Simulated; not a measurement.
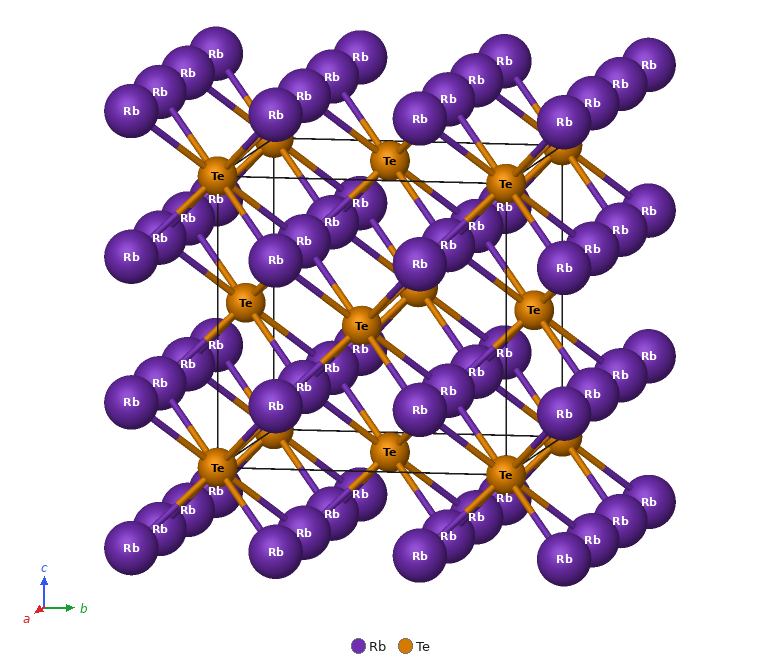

Rb₂Te (space group Fm-3m, No. 225): the input geometry of an electronic-structure calculation (not necessarily at equilibrium).

Bonds are taken as Rb–Te below 4.2 Å. The graph is simplified in the usual way: terminal and isolated atoms are pruned, two-connected atoms become edges.

**What kind of net remains, and which atoms are its nodes?**

A binodal (4,8)-connected, three-periodic net: Rb is a 4-connected node; Te is an 8-connected node, in the ratio 2:1.

**Which named net is it?**

It is the flu net, known from fluorite.

**Is the net interpenetrated?**

It is a single net, without interpenetration.

**Give the point symbol of each node (shortest cycle at each angle).**

Rb: 4⁶; Te: 4¹²·6¹²·8⁴.

Run time: the PBE single point behind this (18 atoms in its input) took 23 s of wall time on 4 threads of Arm Neoverse N1, with a peak memory of 2.2 GiB. The host was shared with other jobs. The program was a development build.
